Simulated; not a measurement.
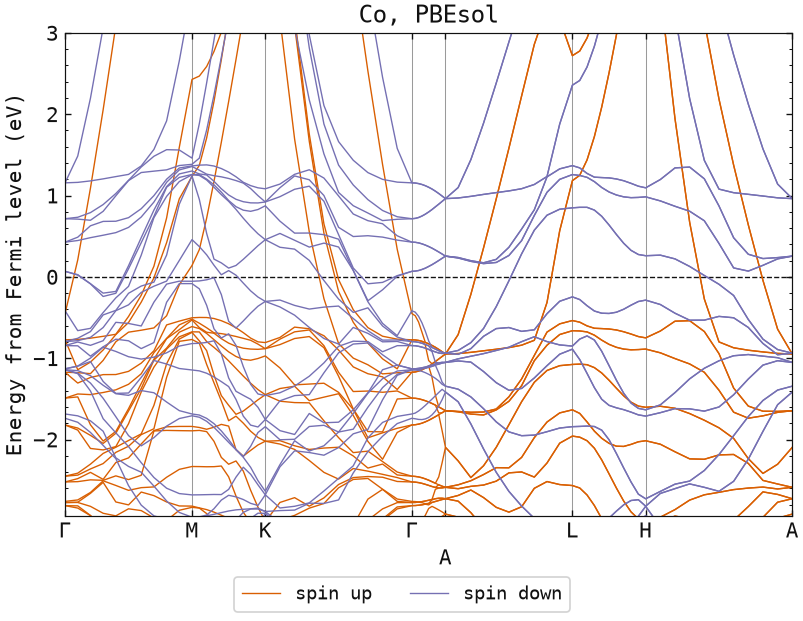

Band structure. Energies are counted from the Fermi level. The path runs straight from each named point to the next.

**Which Bravais lattice do the labels of the path belong to?**

A hexagonal (primitive) lattice: the path Γ–M–K–Γ–A–L–H–A runs through the special points of its Brillouin zone.

System: Co, space group P6_3/mmc, 4 atoms in the cell; a = 2.471 Å, c = 8.088 Å (hexagonal axes).

PBEsol, all-electron LAPW, collinear spin, ferromagnetic start, no spin-orbit coupling, 12×12×4 k mesh, Fermi-Dirac smearing of 0.05 eV.

**Metal, semiconductor or insulator?**

A metal: bands cross the Fermi level along this path.

**Which levels at Γ lie nearest to the Fermi level?**

At Γ the nearest levels lie 0.42 eV below and 0.07 eV above the Fermi level.

The run ends ferromagnetic, with 6.59 μB a cell. The cell is at −6 GPa in this functional. Bands are joined in order of energy, so crossings between the computed points show as kinks or gaps.

The PBEsol band structure behind this (4 atoms in its input) needed 29 s of wall time on 4 threads of Arm Neoverse V2, with a peak memory of 0.83 GiB. The host was shared with other jobs. The program was a development build.
